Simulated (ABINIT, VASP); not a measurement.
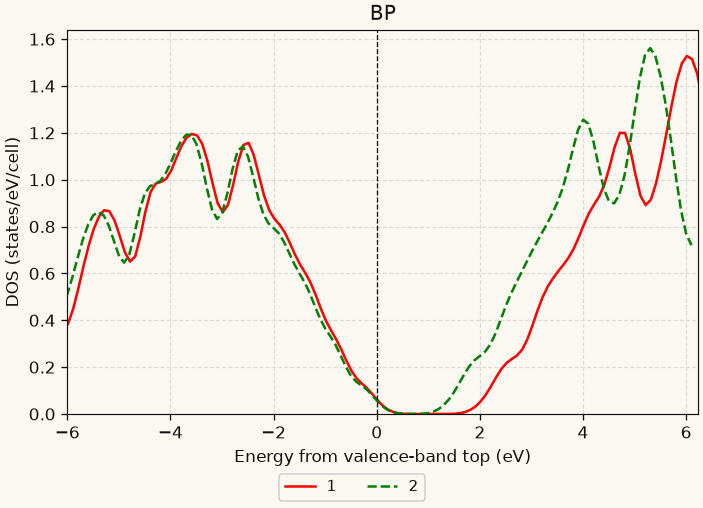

Total densities of states of zincblende BP, space group F-43m, 2 atoms in the primitive cell (cubic a = 4.538 Å), by two methods on the same cell. The DOS curves are built from the levels of the k mesh with Gaussians 0.55 eV wide, which also blur the band edges; ripples of that width can come from the mesh. Each is counted from its own valence-band top.

Which curve is which? The methods: TB-mBJ (VASP), rPW86PBE (ABINIT).

1 is TB-mBJ (VASP); 2 is rPW86PBE (ABINIT). TB-mBJ (VASP) gives a gap of 2.08 eV and rPW86PBE (ABINIT) gives a gap of 1.44 eV.

Settings. TB-mBJ (VASP): VASP PAW PBE potentials, release 64 (P, B), no spin polarisation, no spin-orbit coupling, 10×10×10 k mesh, 520 eV cutoff, Fermi-Dirac smearing of 0.05 eV (VASP 6.6.1). rPW86PBE (ABINIT): PseudoDojo NC SR PBE v0.4.1 standard, no spin polarisation, no spin-orbit coupling, 10×10×10 k mesh, 1034 eV cutoff, Fermi-Dirac smearing of 0.05 eV (ABINIT).

Gaps are the smallest over all k points computed. The two runs differ in program as well. rPW86PBE (ABINIT): the potentials were made for another functional. LDA, GGA and most meta-GGA functionals understate gaps. TB-mBJ (VASP): the PAW data sets were made with another functional. TB-mBJ (VASP): this is a model potential built to give gaps, with no total energy.

Wall times: rPW86PBE band structure in ABINIT, 51 s on one thread of Arm Neoverse V1. Each time covers all that its run computed. The hosts were shared with other jobs, which can slow a run.
